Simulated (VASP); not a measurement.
System: CsCl-type SrTe, space group Pm-3m (No. 221), 2 atoms in the cell; cubic a = 4.088 Å. Starting point: r2SCAN, VASP PAW PBE potentials, release 64 (Te_GW, Sr_sv_GW), no spin polarisation, no spin-orbit coupling, 3×3×3 k mesh, 450 eV cutoff, Gaussian smearing of 0.01 eV (VASP 6.6.1). Many-body step: G0W0 with cutoff of the response function 150 eV, frequency points 64, empty bands 422 and GW iterations 1.

In r2SCAN the smallest gap over these k points is 1.76 eV, with direct gaps of 2.03 eV at Γ, 2.38 eV at (0.33, 0.33, 0.00) and 2.82 eV at (0.33, 0.00, 0.00).

What does G0W0 give?

Over the k points that were corrected, the smallest gap goes from 1.76 eV in r2SCAN ((0.33, 0.33, 0.00) to Γ) to 2.49 eV in G0W0 ((0.33, 0.33, 0.00) to Γ), a change of +0.73 eV (+41 %). Counted from the valence top, the lowest empty level moves by +0.73 eV at Γ, +0.70 eV at (0.33, 0.33, 0.00) and +0.77 eV at (0.33, 0.00, 0.00); over the 4 points that were corrected the shifts run from +0.70 to +0.77 eV: a spread of 0.07 eV on a mean of 0.73 eV, so one scissor shift describes this level well. The top filled level also moves against the valence top, by −0.09 eV at (0.33, 0.33, 0.33). The quasiparticle weight (renormalisation factor) lies between 0.76 and 0.78 for the top filled and first empty levels.

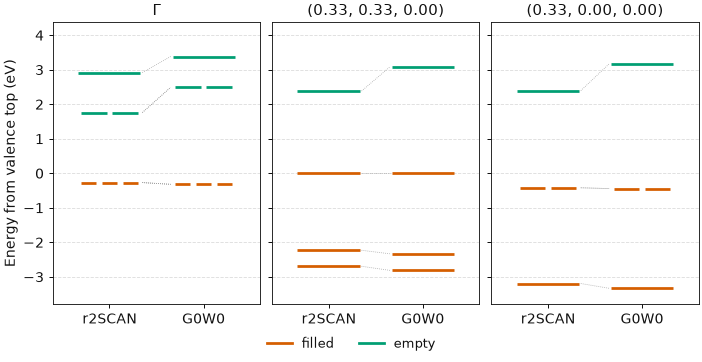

Levels at Γ, (0.33, 0.33, 0.00) and (0.33, 0.00, 0.00) in r2SCAN and in G0W0, each set counted from its own valence top.

```csv
k point,r2SCAN direct gap (eV),G0W0 direct gap (eV)
Γ,2.03,2.81
"(0.33, 0.33, 0.00)",2.38,3.08
"(0.33, 0.00, 0.00)",2.82,3.61
```

The k mesh is coarse (spacing up to 0.51 Å⁻¹), so the values aren't converged. Bands, screening cutoff and mesh are small and nothing is extrapolated, so the quasiparticle values aren't converged. The PAW data sets were made with another functional. An odd mesh through Γ misses points on the zone boundary, where band edges often lie. Spin-orbit coupling is left out, which matters for Te. The usual form of SrTe is rocksalt.

Time and hardware: the VASP run behind this (2 atoms in its input) needed 2.1 min (wall time) on one MPI rank of Intel Xeon 6975P-C (Granite Rapids). Launch command: `mpirun -np 1 vasp_std > vasp.out`. The host was shared with other jobs, which can slow a run.
